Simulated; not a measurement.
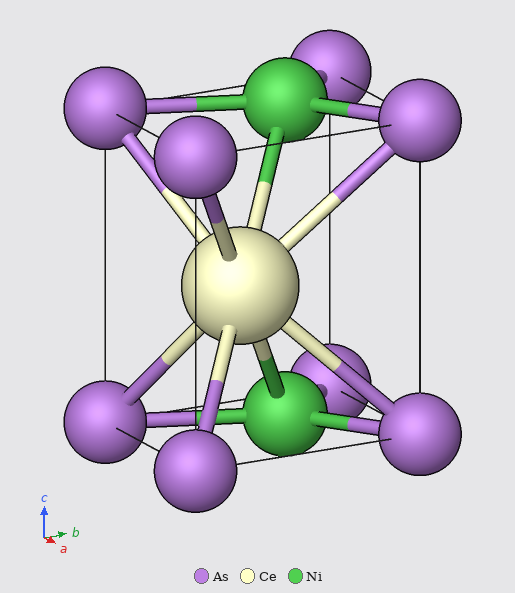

A ball-and-stick rendering, viewed slightly off an axis. Atoms at the boundary of the conventional unit cell (the box) are drawn once for each face, edge or corner they touch.

Cell constants: a = 4.10 Å, b = 4.10 Å, c = 4.02 Å, α = 90.00°, β = 90.00°, γ = 120.00°.

Contacts drawn as bonds: As–Ce up to 3.91 Å, As–Ni up to 2.98 Å, Ce–Ni up to 3.57 Å (cut-off distances).

What ratio of elements does the structure have?

CeNiAs. The cell holds 1 Ce, 1 Ni, 1 As, counting shared atoms by their share.

What is the Hermann-Mauguin symbol of the space group?

P-6m2 (No. 187), with As on 1a, Ce on 1f and Ni on 1c.

What kind of network do the bonds form?

The bonds build a three-dimensional framework.

The initial geometry was a structure listed in the Materials Project. Earlier steps of the study may have refined or changed the cell and positions. It was set up as input for a calculation with the program.

Cost: the LDA+U single point with spin-orbit coupling behind this (3 atoms in its input) was stopped at its time limit after 4.7 min of wall time on 4 threads of Arm Neoverse V2, with a peak memory of 4.1 GiB. The host was shared, so the time is rough. The program was a development build.
